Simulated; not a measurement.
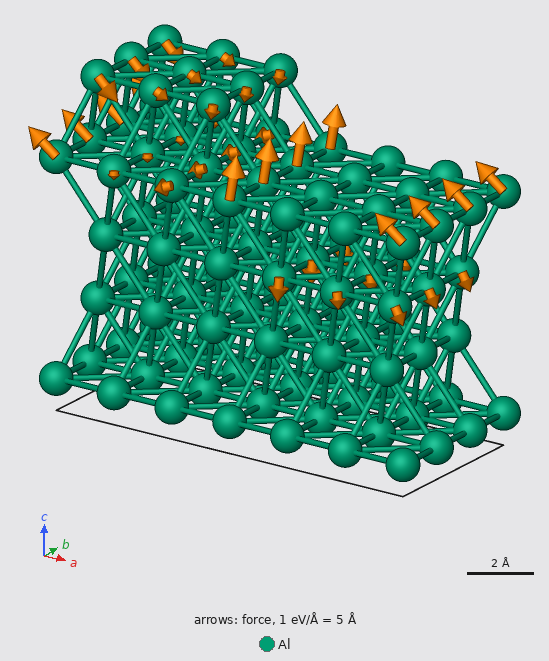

Starting geometry of a slab of composition Al (cut from the Fm-3m phase) with the computed forces as orange arrows. A ball-and-stick model of the 1 × 3 repeat of the cell, outlined in the plane, without the vacuum, seen slightly off an axis.

Case: stripe over 3 of 6 cells, two steps. 12 atoms are held fixed.

Level of theory: DFT PBEsol, scalar-relativistic, plane waves, PAW. Set-up: plane-wave cutoff 420 eV; k-point mesh 2 × 12 × 1; occupations gaussian; smearing width 0.1 eV; no spin polarisation; dipole correction; atoms relaxed in a fixed cell; force threshold 0.02 eV/Å; at most 45 steps.

Q: What follows when this structure is relaxed?

A: It isn't relaxed: the largest force vector, on an Al atom, is 0.29 eV/Å. The final displacements follow the starting forces only in part (cosine between the two patterns 0.79). The energy falls by 60.4 meV per cell of the calculation in 2 geometry steps. Largest force component left free by the constraints: 0.28 eV/Å at the start, 0.016 eV/Å at the end. The largest move is that of an Al atom, 0.14 Å at 60° to the normal (−c side). The cell stays as it was. Some distances before and after: Al–Al 2.839 → 2.735 Å, Al–Al 2.839 → 2.931 Å, Al–Al 2.839 → 2.909 Å, Al–Al 2.839 → 2.772 Å.

Timing: a run of the PBEsol relaxation behind this (27 atoms in its input) took 44 s of wall time on 4 threads of Intel Xeon 6975P-C (Granite Rapids), with a peak memory of 1.8 GiB. Launch command: `dft run input.yaml --threads 4 --pin off --max-ram 12288MiB --backend cpu --events-out ev --progress --plain --runs-dir out`. The host was shared, so the time is rough. The program was a development build.
